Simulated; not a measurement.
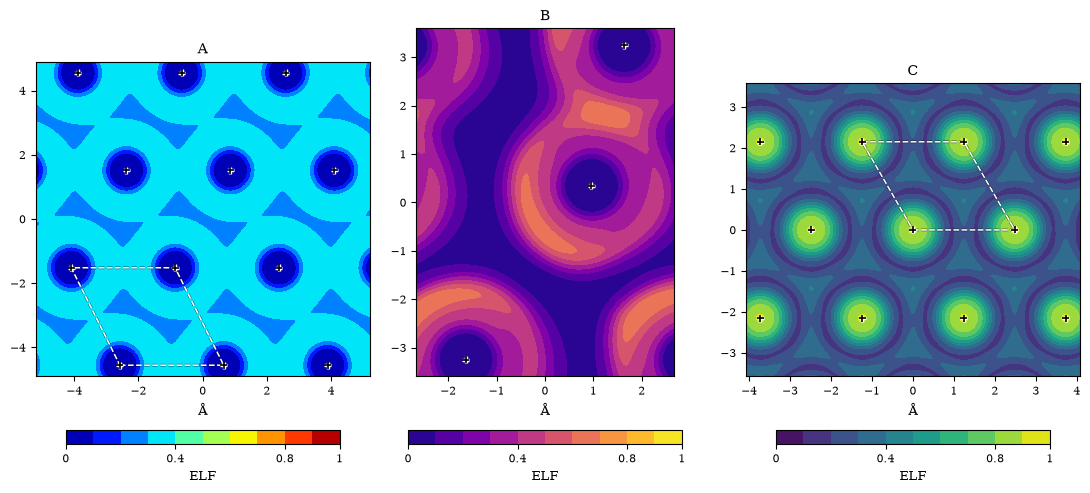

The electron localisation function of 3 systems, each on a plane through atoms (crosses mark nuclei in the plane).

Method: Kohn-Sham DFT of a periodic cell, LDA, built-in PAW.

System 1: Sn, the (001) plane of the conventional cell. Space group P-1; a cell that goes back to a database of computed crystals (as listed there, or changed since), not necessarily the ambient phase; computed pressure about −5 GPa in this cell.

```yaml
crystal:
  lattice:
    - [1.66644, -1.70779, -2.18280]
    - [1.82115, 1.73431, 2.27689]
    - [-1.69371, -1.88544, 2.29756]
  atoms:
    - { symbol: Sn, position: [0.00000, 0.00000, 0.00000] }
```

System 2: Mn, the (001) plane of the conventional cell. Space group P6₃/mmc; a cell that goes back to a database of computed crystals (as listed there, or changed since), not necessarily the ambient phase; computed pressure about −20 GPa in this cell; the program warned that a starting moment wasn't kept; spin-polarised, but the moments vanished.

```
Mn
1.0
     2.48365    0.00000    0.00000
    -1.24182    2.15090    0.00000
     0.00000    0.00000    4.02620
Mn
2
Direct
  0.33333 0.66667 0.25000
  0.66667 0.33333 0.75000
```

System 3: Sb, the (010) plane of the conventional cell. Space group P2₁/m; a cell that goes back to a database of computed crystals (as listed there, or changed since), not necessarily the ambient phase; not relaxed (largest force 0.5 eV/Å); computed pressure about −6 GPa in this cell.

**Match each panel to its system.**

Panel A is system 1, Sn: the plane holds Sn. Sn–Sn (3.23 Å): the ELF is about 0.35 at the midpoint. Panel B is system 3, Sb: the plane holds Sb. Sb–Sb (2.97 Å): the ELF peaks at about 0.70 between the atoms. Panel C is system 2, Mn: the plane holds Mn. Mn–Mn (2.48 Å): the ELF is about 0.30 at the midpoint; no shared electron pair shows on this line.

Wall-clock times: LDA band structure (2 runs), 1.7 to 2.9 s each on 2 threads of Arm Neoverse V2; LDA single point (4 atoms), 13 s on 2 threads of Arm Neoverse V1. Launch command: `dft run input.yaml --threads 2 --pin off --max-ram 5632MiB --backend cpu --events-out ev --progress --plain --runs-dir out`. Each time covers all that its run computed. The hosts were shared with other jobs. The program was a development build.
